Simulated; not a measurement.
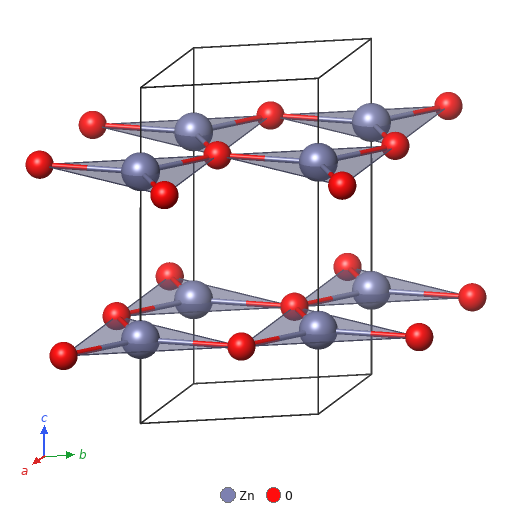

System: ZnO, space group P6_3/mmc (No. 194). The picture shows the cell.

Structure:
```yaml
crystal:
  lattice:
    - [3.26628, 0.00000, 0.00000]
    - [-1.63314, 2.82868, 0.00000]
    - [0.00000, 0.00000, 6.16885]
  atoms:
    - { symbol: Zn, position: [0.00000, 0.00000, 0.75000] }
    - { symbol: Zn, position: [0.00000, 0.00000, 0.25000] }
    - { symbol: O, position: [0.33333, 0.66667, 0.25000] }
    - { symbol: O, position: [0.66667, 0.33333, 0.75000] }
```

Calculation: all atoms of one element of a crystal moved along a line, all else fixed, by plane-wave density functional theory with PAW datasets, free energies less that of the undisturbed cell; scalar-relativistic. Level: PBE with D3(BJ), no spin polarisation.

- wave cutoff: 420 eV
- k mesh: 12×12×6
- occupations: Gaussian
- smearing width: 0.05 eV
- k shift: (0, 0, 0) (mesh steps)
- start: relaxed
- moved element: Zn
- direction: (0.7071, 0.7071, 0) (Cartesian unit vector)

The points at displacement −0.15, −0.05, 0.1 and 0.2 follow from computed ones by symmetry.

Predict the energy change and force along the direction (sum over moved atoms) against displacement. The displacement takes the values −0.200, −0.150, −0.100, −0.050, 0.000, 0.025, 0.050, 0.075, 0.100, 0.125, 0.150, 0.175, 0.200 Å.

The energy rises on both sides of the starting structure, which is therefore the lowest of these points. The energy change is 0.5350 eV/cell at displacement −0.200 Å and 0.5350 eV/cell at 0.200 Å; the lowest computed point is at displacement 0.000 Å (0.0000 eV/cell), in a single well. The force along the direction (sum over moved atoms) falls from 5.7 eV/Å at displacement −0.200 Å to −5.7 eV/Å at 0.200 Å, and changes sign near 0.000 Å. The harmonic force constant k (E = k x²/2 near the start) is 24.8 eV/Å².

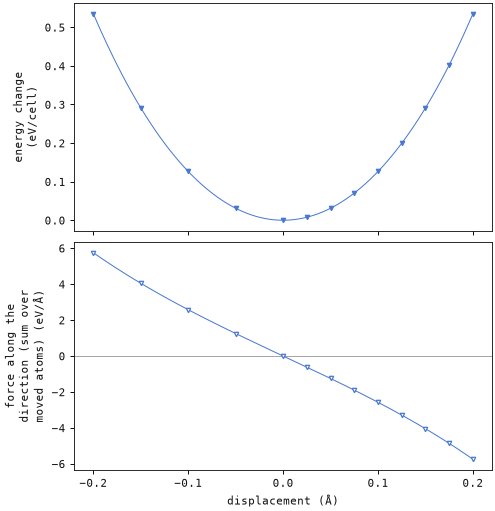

Time and hardware: 9 of the runs behind this (PBE+D3(BJ) single point; inputs of 4 atoms) needed 2.1 to 14 s of wall time each (median 12 s), on one thread of AMD EPYC 9R45 (Zen 5). Launch command: `dft run input.yaml --threads 1 --pin off --max-ram 2560MiB --backend cpu --events-out ev --progress --plain --runs-dir out`. The hosts were shared with other jobs. The program was a development build.
